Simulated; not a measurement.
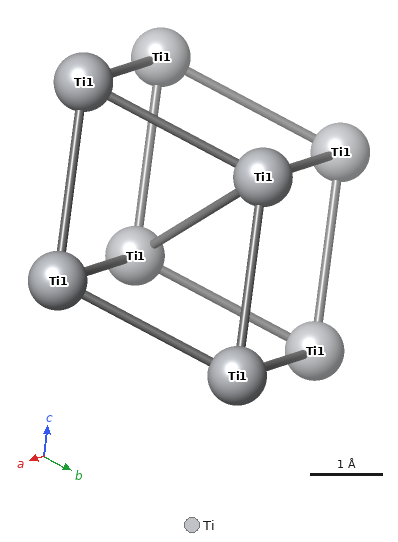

The structure as given in the input (ball-and-stick view of the cell of the calculation, seen slightly off an axis; atoms are numbered from 1 in the order of the input). Near neighbours in the crystal (not all of them lie inside the picture): Ti has 8 Ti at 2.84 Å.

# Two runs on Ti

System: Ti (Im-3m, 1 atom in the cell).
Method of the first run: DFT, PBE, all-electron LAPW, scalar-relativistic, no spin polarisation.

The structure derives from an entry of the Crystallography Open Database. Text and figures count atoms from 1; the logs count them from 0 in places.

Input file, the first run:
```yaml
crystal:
  lattice:
    - [-1.641, 1.641, 1.641]
    - [1.641, -1.641, 1.641]
    - [1.641, 1.641, -1.641]
  atoms:
    - { symbol: Ti, position: [0.0, 0.0, 0.0] }
kpoints:
  mp_grid: { grid: [14, 14, 14] }
scf:
  occupations: { method: fermi_dirac, width: 0.28 }
hamiltonian:
  xc: pbe
  pseudopotentials: { kind: all_electron, lapw: { basis_error: 0.00025 } }
output:
  forces: true
  stress: true
  eigenvalues: true
```

Launched with:
```bash
dft run input.yaml --threads 1 --pin off --max-ram 2048MiB --backend cpu --events-out ev --progress --plain --runs-dir out
```

Hardware: 1 thread of Arm Neoverse V1, 24 GiB of memory available, shared host.

Output, shortened to warnings, some set-up lines, iterations and results (the first run):
```
Basis set: ecut = 263.3031996914074 eV, 177 PW (Γ), exchange–correlation at level 2
Symmetry: 48 space group operations
k-points: 104 of 2744
Initial density: superposition of atomic densities (chi_scale 0.1, normalization cell)
[...]
SCF iter   1: F=—  HF=-23233.648679 eV  |F-HF|=—  |Δ(HF+E_count)|=         —  Δρ=2.23e-2  dr2=6.64e-2  ethr=5.49e-4  ⟨swp⟩=2.9  Hψ=8220  notcnv=0
SCF iter   2: F=—  HF=-23233.515118 eV  |F-HF|=—  |Δ(HF+E_count)|=   1.34e-1  Δρ=1.20e-3  dr2=1.38e-4  ethr=1.16e-6  ⟨swp⟩=3.5  Hψ=6185  notcnv=0
SCF iter   3: F=—  HF=-23233.498489 eV  |F-HF|=—  |Δ(HF+E_count)|=   1.66e-2  Δρ=2.75e-3  dr2=9.90e-4  ethr=1.15e-6  ⟨swp⟩=3.1  Hψ=3824  notcnv=0
SCF iter   4: F=—  HF=-23233.498484 eV  |F-HF|=—  |Δ(HF+E_count)|=   5.34e-6  Δρ=1.70e-4  dr2=3.30e-6  ethr=1.15e-6  ⟨swp⟩=2.0  Hψ=3336  notcnv=0
SCF iter   5: F=—  HF=-23233.498486 eV  |F-HF|=—  |Δ(HF+E_count)|=   2.24e-6  Δρ=3.33e-5  dr2=1.37e-7  ethr=2.75e-8  ⟨swp⟩=2.4  Hψ=3380  notcnv=0
SCF iter   6: F=-23233.498486 eV  HF=-23233.498486 eV  |F-HF|=1.07e-8  |Δ(HF+E_count)|=   4.50e-7  Δρ=3.16e-6  dr2=1.12e-9  ethr=1.14e-9  ⟨swp⟩=2.3  Hψ=3370  notcnv=0
SCF 1 converged in 6 iterations: F = -23233.498486 eV  dr2 = 1.12e-9
SCF converged after 6 iterations
Free energy (F): -23233.498486 eV
Harris-Foulkes:  -23233.498486 eV  (|F-HF|=1.07e-8)
Internal energy: -23232.992866 eV  (E = F + TS)
E sigma→0 (E₀):  -23233.245676 eV
Entropy (-TS):   -0.505620 eV (-505.620 meV/atom)
Fermi energy:    13.293535 eV
--- Per-component energies (eV) ---
  E_band       = -154.799065
  E_kinetic    = 23457.315790
  E_xc         = -1147.941535
  E_electrostatic = -45542.367121  (all electrons and nuclei)
  E_smearing   = -0.505620  (= −TS)
  E_closure    = 0.000000  (closes the sum)
  E_atoms      = -23226.621050  (free atoms, spherical and without spin; not in F)
  Σ components = -23233.498486   (vs F -23233.498486, Δ=0.00e0)
  Basis errors (estimates in eV, not in F): energy 2.9e-5 per atom: plane waves 2.2e-5 (1.2e-5 summed), levels above the bands 3.8e-16, relativity 2.7e-9, radial functions 6.9e-6, core shells 4.1e-8; eigenvalues (radial functions only) 3.2e-7; not estimated: angular momenta, meshes, grids; target …
--- Forces (eV/Å), atoms counted from 1 ---
  atom   1  Ti    -0.00000000    -0.00000000     0.00000000
  max |Σ_I F_I| component: 1.17e-31 eV/Å
--- Stress (GPa, compression-positive) ---
        0.051914      -0.000000      -0.000000
       -0.000000       0.051914      -0.000000
       -0.000000      -0.000000       0.051914
  P = ⅓ Tr σ = 0.0519 GPa (0.519 kbar)
```

For the second run the input was changed thus:
```diff
-  occupations: { method: fermi_dirac, width: 0.28 }
+  occupations: { method: cold, width: 0.15 }
```

How does the second run compare with the first run?

The energy of the second run (smearing taken to zero) is 31.3 meV per atom higher, which measures how much it depends on this numerical setting. The pressure goes from 0.05 to −2.51 GPa. The number of SCF iterations is the same.

Output, shortened to warnings, some set-up lines, iterations and results (the second run):
```
Basis set: ecut = 263.3031996914074 eV, 177 PW (Γ), exchange–correlation at level 2
Symmetry: 48 space group operations
k-points: 104 of 2744
Initial density: superposition of atomic densities (chi_scale 0.1, normalization cell)
[...]
SCF iter   1: F=—  HF=-23233.378838 eV  |F-HF|=—  |Δ(HF+E_count)|=         —  Δρ=2.35e-2  dr2=7.44e-2  ethr=6.15e-4  ⟨swp⟩=2.8  Hψ=7677  notcnv=0
SCF iter   2: F=—  HF=-23233.233878 eV  |F-HF|=—  |Δ(HF+E_count)|=   1.45e-1  S|Δr|=    0.00e0  Δρ=1.62e-3  dr2=2.86e-4  ethr=2.39e-6  ⟨swp⟩=2.8  Hψ=5730  notcnv=0
SCF iter   3: F=—  HF=-23233.214716 eV  |F-HF|=—  |Δ(HF+E_count)|=   1.92e-2  S|Δr|=    0.00e0  Δρ=2.89e-3  dr2=1.11e-3  ethr=2.38e-6  ⟨swp⟩=3.0  Hψ=3313  notcnv=0
SCF iter   4: F=—  HF=-23233.214655 eV  |F-HF|=—  |Δ(HF+E_count)|=   6.02e-5  S|Δr|=    0.00e0  Δρ=1.26e-4  dr2=1.63e-6  ethr=2.38e-6  ⟨swp⟩=2.0  Hψ=3046  notcnv=0
SCF iter   5: F=—  HF=-23233.214652 eV  |F-HF|=—  |Δ(HF+E_count)|=   3.85e-6  S|Δr|=    0.00e0  Δρ=5.03e-5  dr2=3.28e-7  ethr=1.36e-8  ⟨swp⟩=3.0  Hψ=3282  notcnv=0
SCF iter   6: F=-23233.214651 eV  HF=-23233.214651 eV  |F-HF|=2.17e-8  |Δ(HF+E_count)|=   5.89e-7  S|Δr|=    0.00e0  Δρ=6.13e-6  dr2=4.69e-9  ethr=2.74e-9  ⟨swp⟩=2.0  Hψ=3046 …
SCF 1 converged in 6 iterations: F = -23233.214651 eV  dr2 = 4.69e-9
SCF converged after 6 iterations
Stability not checked: this state was not tested for a lower state beside it, because cold or Methfessel-Paxton smearing, or corrected tetrahedra, fill the levels in a way that the test cannot read (fill_not_monotonic; see scf.lower_state_search)
Free energy (F): -23233.214651 eV
Harris-Foulkes:  -23233.214651 eV  (|F-HF|=2.17e-8)
Internal energy: -23233.213891 eV  (E = F + TS)
E sigma→0 (E₀):  -23233.214398 eV
Entropy (-TS):   -0.000760 eV (-0.760 meV/atom)
Fermi energy:    13.254989 eV
--- Per-component energies (eV) ---
  E_band       = -155.383138
  E_kinetic    = 23456.688565
  E_xc         = -1147.877187
  E_electrostatic = -45542.025270  (all electrons and nuclei)
  E_smearing   = -0.000760  (= −TS)
  E_closure    = 0.000000  (closes the sum)
  E_atoms      = -23226.621050  (free atoms, spherical and without spin; not in F)
  Σ components = -23233.214651   (vs F -23233.214651, Δ=0.00e0)
  Basis errors (estimates in eV, not in F): energy 2.8e-5 per atom: plane waves 2.2e-5 (1.2e-5 summed), levels above the bands 0.0e0, relativity 2.8e-9, radial functions 5.8e-6, core shells 4.1e-8; eigenvalues (radial functions only) 2.3e-7; not estimated: angular momenta, meshes, grids; target …
--- Forces (eV/Å), atoms counted from 1 ---
  atom   1  Ti    -0.00000000     0.00000000    -0.00000000
  max |Σ_I F_I| component: 1.46e-31 eV/Å
--- Stress (GPa, compression-positive) ---
       -2.514933       0.000000       0.000000
        0.000000      -2.514933      -0.000000
        0.000000      -0.000000      -2.514933
  P = ⅓ Tr σ = -2.5149 GPa (-25.149 kbar)
```

The two runs side by side:

| quantity | the first run | the second run |
| --- | --- | --- |
| outcome | converged | converged |
| free energy per atom (eV) | −23233.4985 | −23233.2147 |
| energy per atom, smearing taken to zero (eV) | −23233.2457 | −23233.2144 |
| pressure (GPa) | 0.05 | −2.51 |
| largest force (eV/Å) | 0.000 | 0.000 |
| SCF iterations | 6 | 6 |
| irreducible k-points | 104 | 104 |
| plane waves at Γ | 177 | 177 |
| wall time (shared host) | 7.7 s | 7.2 s |
